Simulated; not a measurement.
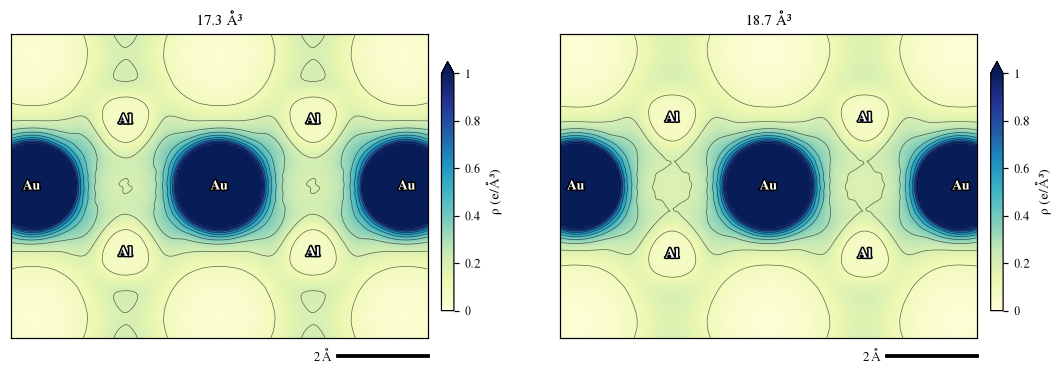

Al2Au. The valence pseudo-density of cells scaled evenly to different volumes (given per atom above each panel), on the (011̄) plane of each (indices in the axes of the cell below), at one length scale and on one colour scale.

Method: Kohn-Sham DFT of a periodic cell, PBE, built-in PAW.

Core electrons are frozen (PAW), and the valence fields are smoothed inside the atomic spheres.

The largest cell:

```
Au Al
1.0
     0.00000    3.03948    3.03948
     3.03948    0.00000    3.03948
     3.03948    3.03948    0.00000
Au Al
1 2
Direct
  0.00000 0.00000 0.00000
  0.75000 0.75000 0.75000
  0.25000 0.25000 0.25000
```

| volume (Å³/atom) | Al–Au contact in the plane (Å) | ρ at its midpoint (e/Å³) | pressure (GPa) | 
| --- | --- | --- | --- |
| 17.28 | 2.563 | 0.435 | 8.7 | 
| 18.36 | 2.615 | ? | ? | 
| 18.72 | 2.632 | 0.388 | −1.0 | 

Question: Estimate the missing row, and compare with the calculation.

Answer: Over the known rows ln ρ falls by 1.66 per Å of Al–Au distance (the line through the two), which gives 0.399 e/Å³ at 2.615 Å; the calculation gives 0.399 e/Å³. For the pressure, a straight line in volume between the neighbouring rows gives 1.4 GPa; the calculation gives 1.0, lower because pressure rises ever faster on compression.

Cost: 3 timed runs behind this (PBE single point; inputs of 3 atoms) took 1.2 to 1.3 s of wall time each, on 2 threads of Arm Neoverse V1. Launch command: `dft run input.yaml --threads 2 --pin off --max-ram 5120MiB --backend cpu --events-out ev --progress --plain --runs-dir out`. The hosts were shared with other jobs. The program was a development build.
